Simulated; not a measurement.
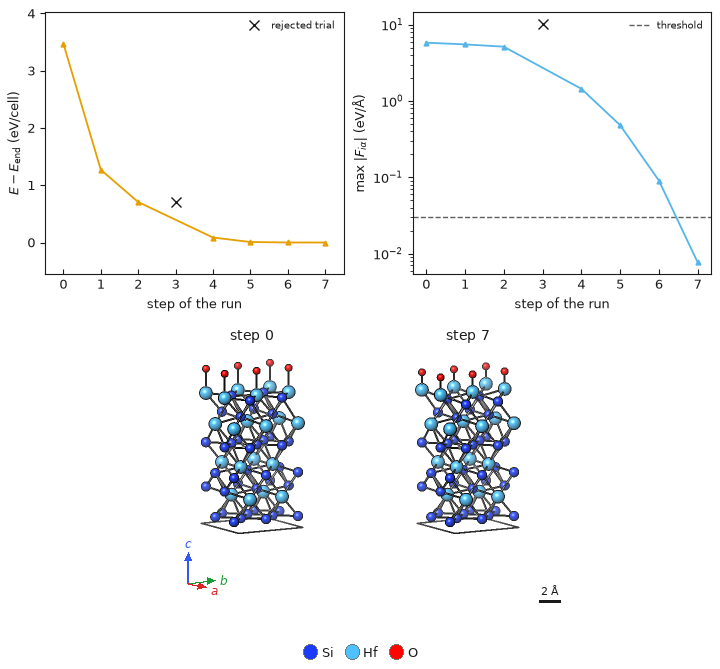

First and last geometry of a constrained relaxation of a slab of composition Hf4Si8O (cut from the Cmcm phase), with the history of the run. Style: ball-and-stick. Shown: the 2 × 2 repeat of the cell, outlined in the plane, without the vacuum, from a free direction.

Case: O put at a top Hf site. The slab is the (0 1 0) face of HfSi2 with O on it. 6 atoms are held fixed.

All numbers below come from DFT PBEsol, scalar-relativistic, plane waves, PAW.

Input
```yaml
crystal:
  lattice:
    - [3.636102041, 0.0, 0.0]
    - [0.0, 3.6500013765, 0.0]
    - [0.0, 0.0, 31.2637679754]
  atoms:
    - { symbol: Si, position: [0.25, 0.5, 0.2718802163] }
    - { symbol: Si, position: [0.75, 0.0, 0.2720816343] }
    - { symbol: Hf, position: [0.75, 0.5, 0.3386516993] }
    - { symbol: Si, position: [0.25, 0.0, 0.3613706245] }
    - { symbol: Si, position: [0.75, 0.0, 0.4120101345] }
    - { symbol: Hf, position: [0.25, 0.5, 0.4347290597] }
    - { symbol: Si, position: [0.25, 0.0, 0.5023406142] }
    - { symbol: Si, position: [0.75, 0.5, 0.5020476783] }
    - { symbol: Hf, position: [0.75, 0.0, 0.5684006812] }
    - { symbol: Si, position: [0.25, 0.5, 0.594835151] }
    - { symbol: Si, position: [0.75, 0.5, 0.654278795] }
    - { symbol: Hf, position: [0.25, 0.0, 0.6590141155] }
    - { symbol: O, position: [0.25, 0.0, 0.7364200124] }
basis:
  ecutwfc: 420
kpoints:
  mp_grid: { grid: [8, 8, 1] }
hamiltonian:
  xc: pbesol
scf:
  occupations: { method: gaussian, width: 0.1 }
output:
  forces: true
  eigenvalues: true
relax:
  adjacent_minimum: "off"
  f_tol: 0.03
  max_steps: 70
  constraints: [{ sites: [0, 1, 2, 3, 4, 5] }]
efield:
  axis: 3
  dipole_correction: true
  ramp_width: 0.04
```

Command:
```bash
dft run input.yaml --threads 1 --pin off --max-ram 2560MiB --backend cpu --events-out ev --progress --plain --runs-dir out
```

What do the curves and the structures tell?

It converged. Si11 moves most: 0.39 Å along the normal (−c). Largest moves by element: Si 0.39 Å, O 0.36 Å, Hf 0.32 Å. The lattice vectors keep their values. Among the contacts that change: Hf12–O13 2.420 → 1.747 Å, Si10–Hf12 2.712 → 3.023 Å, Hf9–Si11 3.246 → 2.939 Å, Hf9–Hf12 3.366 → 3.646 Å. The energy falls by 3.474 eV per cell of the calculation in 6 accepted moves (7 points after the start). Largest force component: 5.8 eV/Å at the start, 0.0077 eV/Å at the end. The line search rejected the trial step at point 3 of the run, counted from 0.

Limits of the set-up: the periodic images lie only 3.6 Å apart, so the values are limited by the cell's size.

The PBEsol relaxation behind this (13 atoms in its input) took 7.8 min (wall time) on one thread of Intel Xeon 6975P-C (Granite Rapids), with a peak memory of 1.1 GiB. The host was shared with other jobs. The program was a development build.
